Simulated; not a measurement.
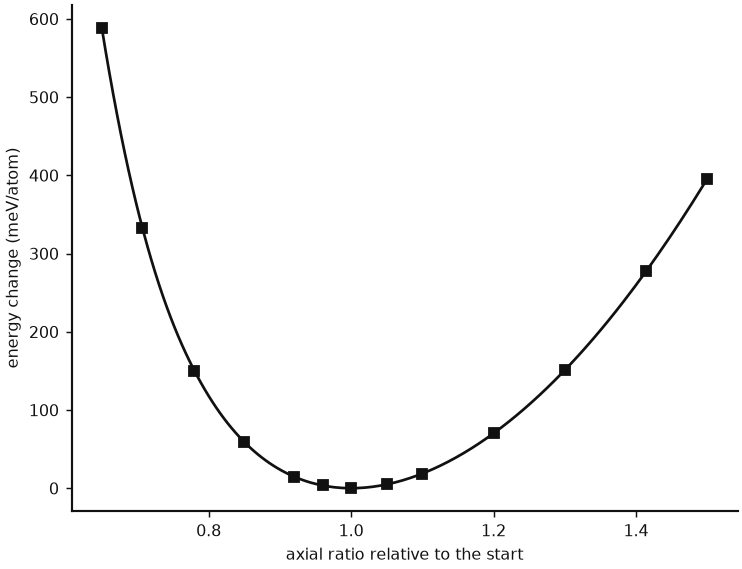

The picture above shows the energy change against relative axial ratio.

Computed with an electronic-structure code: deformation of a crystal at fixed volume, lengths along the axis scaled against those across it, fractional coordinates fixed, by plane-wave density functional theory with PAW datasets, free energies less that of the undisturbed cell, pressure positive in compression; scalar-relativistic. Level: PBE, no spin polarisation.

Question: For which of these solids was it computed?
A. NaI, Fm-3m (No. 225), 33.9 Å³/atom, path trigonal
B. KF, Fm-3m (No. 225), 19.1 Å³/atom, path tetragonal
C. CsCl, Pm-3m (No. 221), 35.0 Å³/atom, path tetragonal

Answer: C, CsCl: energy change from 0 meV/atom to 589 meV/atom. The others give: NaI, energy change from 0 meV/atom to 838 meV/atom; KF, energy change from 0 meV/atom to 942 meV/atom.

For CsCl, limits of the calculation: reference crystal is not relaxed.

For KF, limits of the calculation: reference crystal is not relaxed.

For NaI, limits of the calculation: gap closes along the scan on a mesh chosen for the insulator; reference crystal is not relaxed.

Timing: 37 of the runs behind this (PBE single point; inputs of 2 atoms) took 1.2 to 4.8 s of wall time each (median 2.2 s), on one thread of various Arm Neoverse processors. The hosts were shared, and the program was a development build.
